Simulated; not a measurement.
Given this structure:

```cif
data_structure
_symmetry_space_group_name_H-M 'P 1'
_symmetry_Int_Tables_number 1
_cell_length_a 7.6775
_cell_length_b 4.7965
_cell_length_c 11.3183
_cell_angle_alpha 90.000
_cell_angle_beta 116.732
_cell_angle_gamma 90.000
_cell_volume 372.26
loop_
_atom_site_label
_atom_site_type_symbol
_atom_site_fract_x
_atom_site_fract_y
_atom_site_fract_z
_atom_site_occupancy
Cu1 Cu 0.82271 0.66528 0.75223 1
Cu2 Cu 0.17729 0.16528 0.74777 1
Cu3 Cu 0.17729 0.33472 0.24777 1
Cu4 Cu 0.82271 0.83472 0.25223 1
Se1 Se 0.70515 0.50004 0.35054 1
Se2 Se 0.29485 0.00004 0.14946 1
Se3 Se 0.29485 0.49996 0.64946 1
Se4 Se 0.70515 0.99996 0.85054 1
Se5 Se 0.42317 0.67239 0.34609 1
Se6 Se 0.57683 0.17239 0.15391 1
Se7 Se 0.57683 0.32761 0.65391 1
Se8 Se 0.42317 0.82761 0.84609 1
Cl1 Cl 0.09432 0.41675 0.88714 1
Cl2 Cl 0.90568 0.91675 0.61286 1
Cl3 Cl 0.90568 0.58325 0.11286 1
Cl4 Cl 0.09432 0.08325 0.38714 1
```

Interpret the file: composition, symmetry and coordination.

The material is CuSe2Cl. Its lattice is primitive monoclinic, its space group P2_1/c (No. 14). It has 16 atoms to the cell (4 Cu, 8 Se, 4 Cl). Around each Cu lie two Se and two Cl in a distorted tetrahedral arrangement (2.35 Å to Se, 2.29 Å to Cl). Se sits among two Se and one Cu in a trigonal pyramidal arrangement (2.30 to 2.53 Å to Se, 2.35 Å to Cu). Each Cl atom is coordinated by two Cu in a bent arrangement at 2.29 Å. The bonds build CuSe2Cl layers parallel to (001).

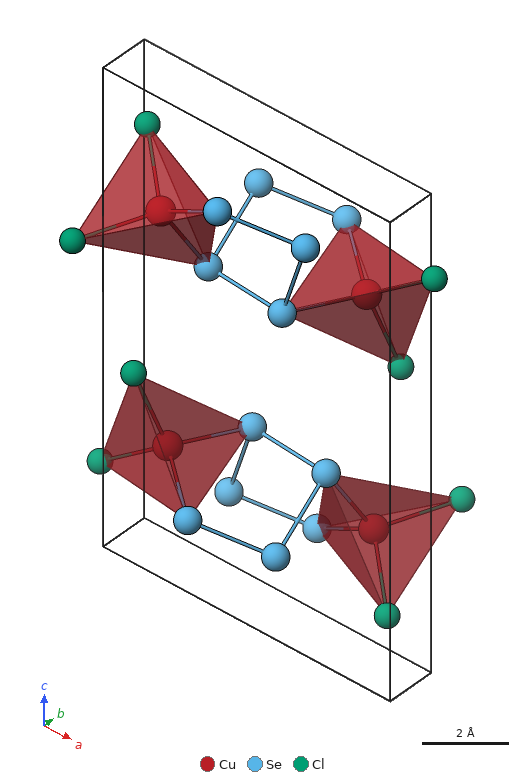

Polyhedral representation of a periodic structure, projected slightly off an axis. One conventional unit cell is framed, with atoms on its boundary repeated. Some neighbours outside the box are added. Colours: copper red, selenium blue, chlorine teal.

Starting structure: a structure listed in the Materials Project. Earlier steps of the study may have refined or changed the cell and positions. It went into a calculation with the program.

The PBE band structure behind this (16 atoms in its input) took 7.9 s (wall time) on one NVIDIA H100 GPU, with 2 threads of AMD EPYC 7R13 (Zen 3). The host was shared, so the time is rough. The program was a development build.
